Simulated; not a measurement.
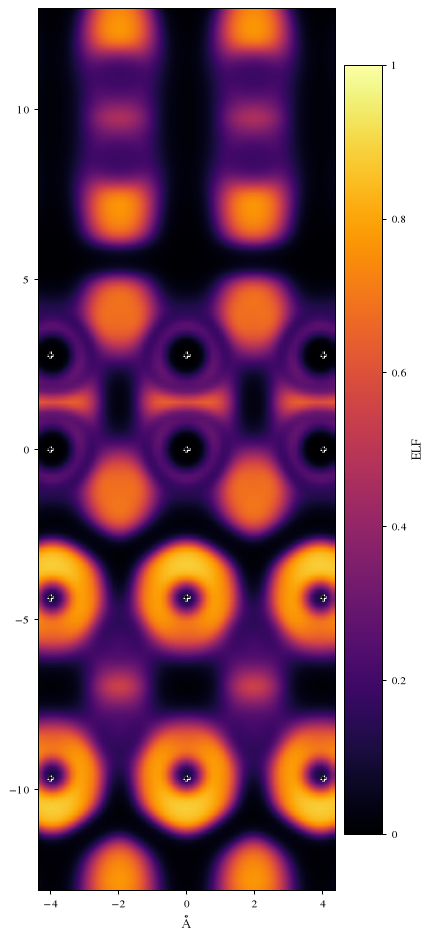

The ELF on a plane through atoms (crosses mark nuclei in the plane).

The calculation used an electronic-structure code, DFT, PBE0, plane waves, PAW.

Candidates:
A. InSe, a = 4.02 Å, b = 4.02 Å, c = 25.23 Å, α = 90.00°, β = 90.00°, γ = 120.00°. Space group R3m; started from the measured structure prototype, which need not be the ambient phase.
B. CuBiSO, a = 3.85 Å, b = 3.85 Å, c = 8.55 Å, α = 90.00°, β = 90.00°, γ = 90.00°. Space group P4/nmm; started from the database structure prototype, which need not be the ambient phase; computed without spin polarisation.

Question: Which system is this?

Answer: Candidate A: InSe on the (100) plane of the conventional cell, which holds In and Se. In–In (2.79 Å): the ELF reaches about 0.60 near the midpoint.

Run times: of two timed runs behind this (PBE0 single point), the shorter took 45 s of wall time and the longer 6.1 min, on 4 threads of AMD EPYC 9R45 (Zen 5) or Arm Neoverse V1. Shared hosts; development build.
